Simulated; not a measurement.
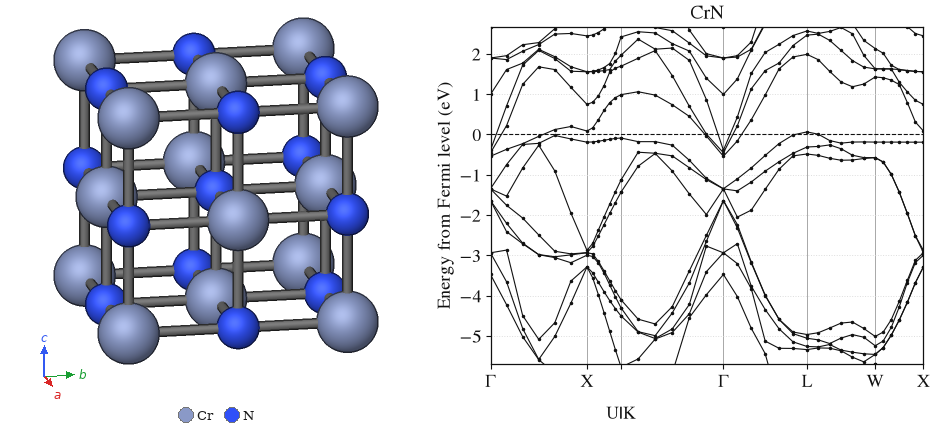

Write a caption that states what the plot shows.

Band structure of CrN, space group Fm-3m (No. 225), 4 atoms in the cell, CrN type, beside the structure. DFT PBE, scalar-relativistic, plane waves, PAW, spin-polarised, 12×12×12 k mesh, 420 eV cutoff, Gaussian smearing of 0.05 eV. Energies are counted from the Fermi level. The path has few k points, so lines between them are rough.

A metal: bands cross the Fermi level along this path. At Γ the nearest levels lie 0.39 eV below and 0.99 eV above the Fermi level.

Run time: the PBE single point behind this (4 atoms in its input) took 15 min of wall time on 4 threads of Arm Neoverse V1, with a peak memory of 2.1 GiB. The host was shared, so the time is rough. The program was a development build.
